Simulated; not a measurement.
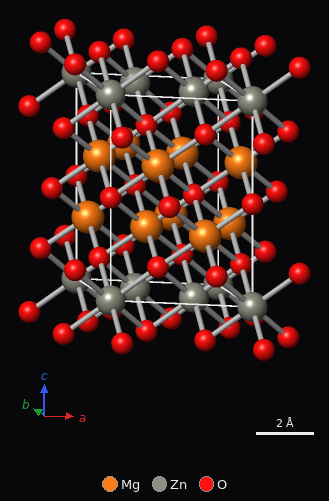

Starting frame of a dynamics run of an 18-atom cell of Mg2ZnO3 (set up in P-3m1). The picture is a ball-and-stick view of the simulation cell, seen slightly off an axis. Bonds to atoms that aren't drawn are left out.

The calculation used an electronic-structure code, DFT PBEsol, scalar-relativistic, plane waves, PAW.

Input
```yaml
crystal:
  lattice:
    - [4.5494978865, -2.6266538294, 0.0]
    - [0.0, 5.2533076588, 0.0]
    - [0.0, 0.0, 7.403316]
  atoms:
    - { symbol: Mg, position: [0.0, 0.3333333333, 0.6658] }
    - { symbol: Mg, position: [0.6666666667, 0.6666666667, 0.6658] }
    - { symbol: Mg, position: [0.3333333333, 1.0, 0.6658] }
    - { symbol: Mg, position: [0.3333333333, 0.3333333333, 0.3342] }
    - { symbol: Mg, position: [0.0, 0.6666666667, 0.3342] }
    - { symbol: Mg, position: [0.6666666667, 1.0, 0.3342] }
    - { symbol: Zn, position: [0.0, 0.0, 0.0] }
    - { symbol: Zn, position: [0.6666666667, 0.3333333333, 0.0] }
    - { symbol: Zn, position: [0.3333333333, 0.6666666667, 0.0] }
    - { symbol: O, position: [0.0, 0.3333333333, 0.172619] }
    - { symbol: O, position: [0.6666666667, 0.6666666667, 0.172619] }
    - { symbol: O, position: [0.3333333333, 1.0, 0.172619] }
    - { symbol: O, position: [0.3333333333, 0.3333333333, 0.827381] }
    - { symbol: O, position: [0.0, 0.6666666667, 0.827381] }
    - { symbol: O, position: [0.6666666667, 1.0, 0.827381] }
    - { symbol: O, position: [0.0, 0.0, 0.5] }
    - { symbol: O, position: [0.6666666667, 0.3333333333, 0.5] }
    - { symbol: O, position: [0.3333333333, 0.6666666667, 0.5] }
basis:
  ecutwfc: 420
kpoints:
  mp_grid: { grid: [2, 2, 2], shift: [0.5, 0.5, 0.5] }
hamiltonian:
  xc: pbesol
scf:
  occupations: { method: fermi_dirac, width: 0.02 }
  lower_state_search: "off"
  convergence: { dr2_threshold: 1.0e-07 }
output:
  forces: true
  stress: true
md:
  timestep: 1.0
  n_steps: 62
  ensemble: nve
  temperature: 200.0
  initial_velocities: maxwell_boltzmann
  seed: 8431
```

Run as
```bash
dft run input.yaml --threads 4 --pin off --max-ram 5120MiB --backend cpu --events-out ev --progress --plain --runs-dir out
```

### What does the trajectory do?

Over the second half the temperature averages 107 K (spread ±26 K). The potential energy still changes at the end, so equilibrium isn't shown. The potential energy in the second half lies on average 11.4 meV per atom above the first frame. The mean pressure there is −5.0 GPa. In the second half of the run the atoms are, in the root-mean-square, this far from where they began (common drift taken out): Zn 0.08 Å, Mg 0.06 Å, O 0.05 Å. The run lasts only 62 fs, too short to tell vibration from diffusion.

Along the run (each row but the first and the last is the mean over the interval that it begins):

| time (fs) | potential energy (meV/atom) | T (K) | p (GPa) |
| --- | --- | --- | --- |
| 0.0 | 0.0 | 200 | -5.5 |
| 6.0 | 7.3 | 140 | -5.3 |
| 12.0 | 15.8 | 71 | -5.1 |
| 18.0 | 20.1 | 35 | -5.0 |
| 24.0 | 17.8 | 54 | -5.0 |
| 30.0 | 12.2 | 101 | -5.0 |
| 36.0 | 8.2 | 133 | -5.1 |
| 42.0 | 8.2 | 133 | -5.1 |
| 48.0 | 11.3 | 108 | -5.0 |
| 54.0 | 15.0 | 77 | -4.9 |
| 60.0 | 16.6 | 65 | -4.8 |

The paths of the atoms, magnified 5 times:

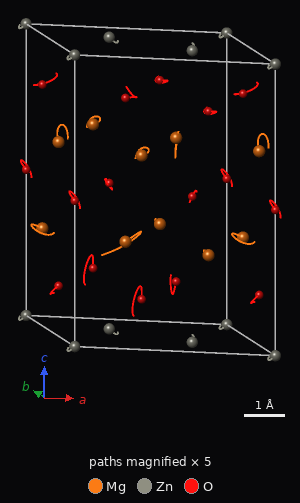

The run took roughly 6 core-minutes on a shared host.
